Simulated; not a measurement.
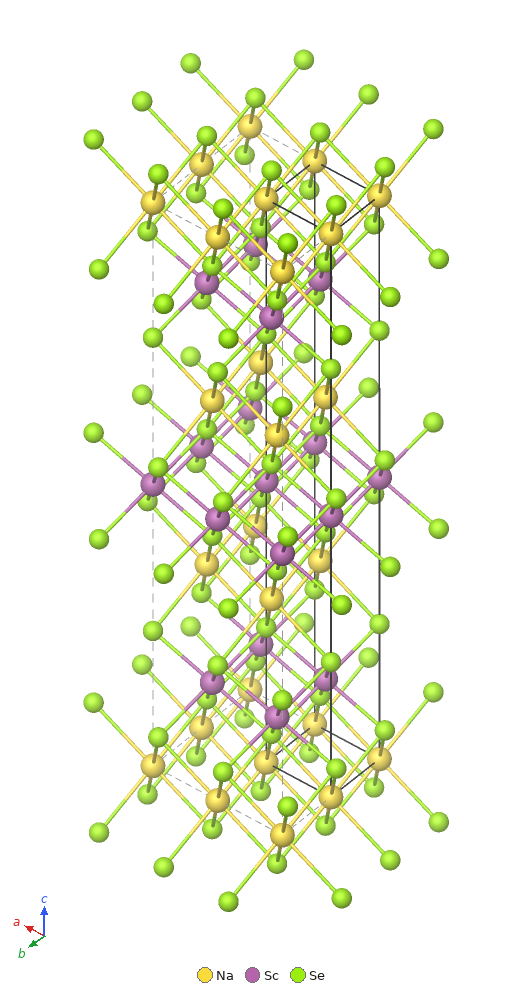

Structure drawing (ball-and-stick), viewed from a general direction. The solid box is one conventional unit cell, and 2×2×1 cells are shown. Some atoms of the next cells are drawn as well.

What is this?

- The material is NaScSe2.
- The atoms follow space group R-3m (No. 166); the Bravais lattice is rhombohedral (trigonal R).
- In terms of structure types, this is α-NaFeO₂ type.
- Atoms per cell: 12 (3 Na, 3 Sc, 6 Se).
- The Na atoms are each bonded to six Se in a distorted octahedral arrangement. Sc is coordinated by six Se in an octahedral arrangement. Each Se is bonded to three Sc and three Na in a distorted octahedral arrangement.
- With all bonds counted the structure is a three-dimensional framework. Leaving out the bonds to Na, what remains is ScSe2 layers parallel to (001).

It derives from a structure as deposited in the Crystallography Open Database. The cell was then strained or its atoms displaced on purpose. It was run through an electronic-structure code as a DFT input.

Timing: the run behind this (4 atoms in its input) took 5.9 s (wall time) on one thread of Intel Xeon Platinum 8488C (Sapphire Rapids), with a peak memory of 0.53 GiB. The host was shared with other jobs. The program was a development build.
